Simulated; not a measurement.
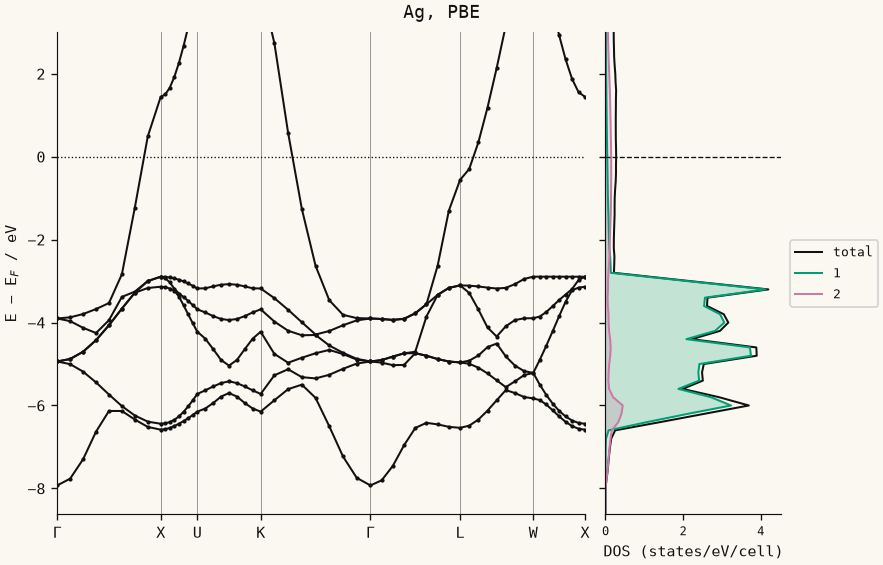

Band structure and density of states. Energies are counted from the Fermi level. The path runs straight from each named point to the next. The partial curves are projected on atomic shells; they sum to less than the total at higher energies, where shells without a projector contribute.

System: Ag, space group Fm-3m (No. 225), 1 atom in the cell.

DFT, PBE, all-electron LAPW, scalar-relativistic, no spin polarisation, 15×15×15 k mesh.

Assign each number in the legend. The candidates: Ag 4d, Ag 5s.

Answer. 1 is Ag 4d; 2 is Ag 5s.

Metal, semiconductor or insulator?

Answer. A metal: 1 band crosses the Fermi level along this path.

Run time: the run behind this needed 9.8 s of wall time on one thread (processor not recorded). The program was a development build.
